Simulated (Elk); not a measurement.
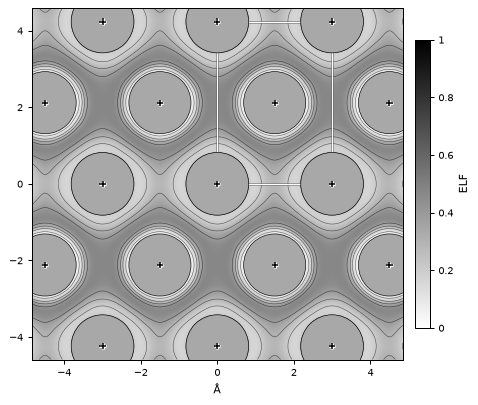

The electron localisation function on a plane through atoms (crosses mark nuclei in the plane; grey discs cover the cores).

These are results of Kohn-Sham DFT of a periodic cell, PBEsol, APW+lo converged in Elk, not measurements.

Candidates:
A. Ir, a = 3.83 Å, b = 3.83 Å, c = 3.83 Å, α = 90.00°, β = 90.00°, γ = 90.00°. Space group Fm-3m.
B. AlCu, a = 3.00 Å, b = 3.00 Å, c = 3.00 Å, α = 90.00°, β = 90.00°, γ = 90.00°. Space group Pm-3m; a cell that goes back to a database of computed crystals (as listed there, or changed since), not necessarily the ambient phase.
C. MoS$_{2}$, a = 3.18 Å, b = 3.18 Å, c = 21.67 Å, α = 90.00°, β = 90.00°, γ = 120.00°. Space group P-3m1; a cell that goes back to a database of computed crystals (as listed there, or changed since), not necessarily the ambient phase.

### Which system is this?

Candidate B: AlCu on the (101̄) plane of the conventional cell, which holds Cu and Al. Al–Cu (2.60 Å): the ELF is about 0.40 at the midpoint.

Timing: 3 timed runs behind this (PBEsol single point) took 17 s to 36 min of wall time each, on 2 to 8 threads of Arm Neoverse V2 or Intel Xeon at 2.5 GHz (Skylake/Cascade Lake). Launch command of the longest: `OMP_NUM_THREADS=8 elk`. The hosts were shared, so the times are rough.
